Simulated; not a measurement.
# Ga$_{2}$O$_{3}$: what the fields show

Input

```
crystal:
  lattice:
    - [1.3867400383, -4.6200514969, 0.0]
    - [1.3867400383, 4.6200514969, 0.0]
    - [0.0, 0.0, 7.1967515757]
  atoms:
    - { symbol: Ga, position: [0.2470095454, 0.7529904546, 0.75] }
    - { symbol: Ga, position: [0.7529904546, 0.2470095454, 0.25] }
    - { symbol: Ga, position: [0.0, 0.0, 0.0] }
    - { symbol: Ga, position: [0.0, 0.0, 0.5] }
    - { symbol: O, position: [0.3632528224, 0.6367471776, 0.4239322868] }
    - { symbol: O, position: [0.6367471776, 0.3632528224, 0.5760677132] }
    - { symbol: O, position: [0.6367471776, 0.3632528224, 0.9239322868] }
    - { symbol: O, position: [0.3632528224, 0.6367471776, 0.0760677132] }
    - { symbol: O, position: [0.1067657341, 0.8932342659, 0.25] }
    - { symbol: O, position: [0.8932342659, 0.1067657341, 0.75] }
basis:
  ecutwfc: 500
kpoints:
  mp_grid: { grid: [8, 8, 4] }
hamiltonian:
  xc: r2scan
scf:
  occupations: { method: gaussian, width: 0.05 }
output:
  forces: true
  stress: true
  eigenvalues: true
  write_density: true
  write_potential: true
  elf: true
  volumetric_format: npy
```

Launched as:

```sh
dft run input.yaml --threads 2 --pin off --max-ram 5120MiB --backend cpu --events-out ev --progress --plain --runs-dir out
```

Below, planes, directions and counts refer to the conventional cell (a = 2.77 Å, b = 9.24 Å, c = 7.20 Å, α = 90.00°, β = 90.00°, γ = 90.00°).

Space group Cmcm; a cell that goes back to a database of computed crystals (as listed there, or changed since), not necessarily the ambient phase.

Theory: DFT r2SCAN, scalar-relativistic, plane waves, PAW.

In a PAW calculation such maps are meaningful between the atoms, not at the nuclei.

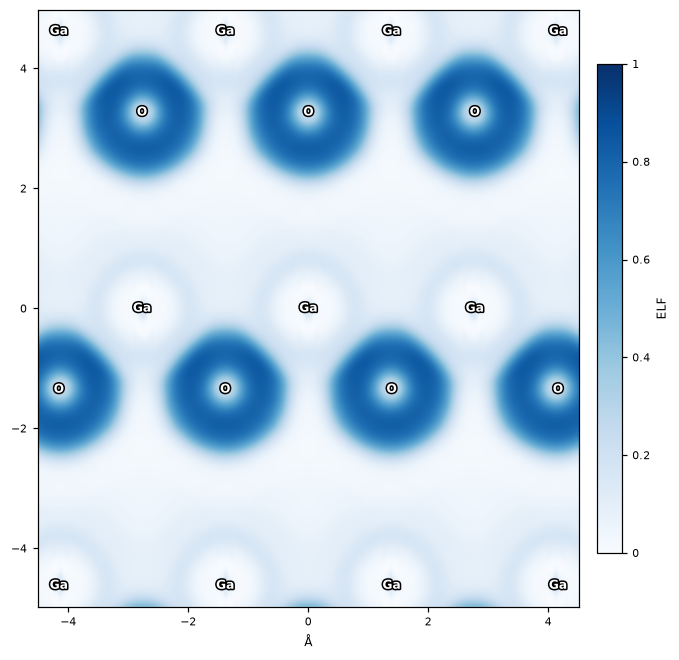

Figure 1. Electron localisation function on the (001) plane of the conventional cell.

Describe what can be read from this map.

Answer.
- The section cuts through Ga and O sites.
- Ga–O (1.94 Å): the ELF peaks at about 0.85 in the valence shell of O, 0.6 Å from its nucleus, and is about 0.35 at the midpoint.

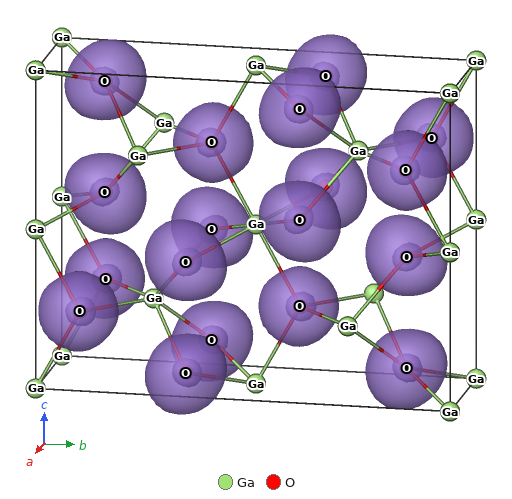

Figure 2. Isosurface of the electron localisation function at 0.65 (purple), seen slightly off an axis. Core shells and regions of very low density are left out. Sticks mark near contacts.

Where are the electrons localised?

Answer. The ELF exceeds this value in twelve regions wrapped around O (the valence shell of each), counted in one cell of 20 atoms. Regions shared between cells count once. Along the contacts the grid gives the following. Ga–O (2.05 Å): the ELF peaks at about 0.85 in the valence shell of O, 0.6 Å from its nucleus, and is about 0.30 at the midpoint: no localised pair shows between them.

Metal or insulator at this level of theory?

Answer. It is gapped, with a Kohn–Sham gap of 2.3 eV on the k-point mesh (the band edges may lie off the mesh, which would make the gap smaller).

The r2SCAN single point behind this (10 atoms in its input) took 44 s of wall time on 2 threads of Intel Xeon at 2.5 GHz (Skylake/Cascade Lake), with a peak memory of 0.86 GiB. The host was shared, and the program was a development build.
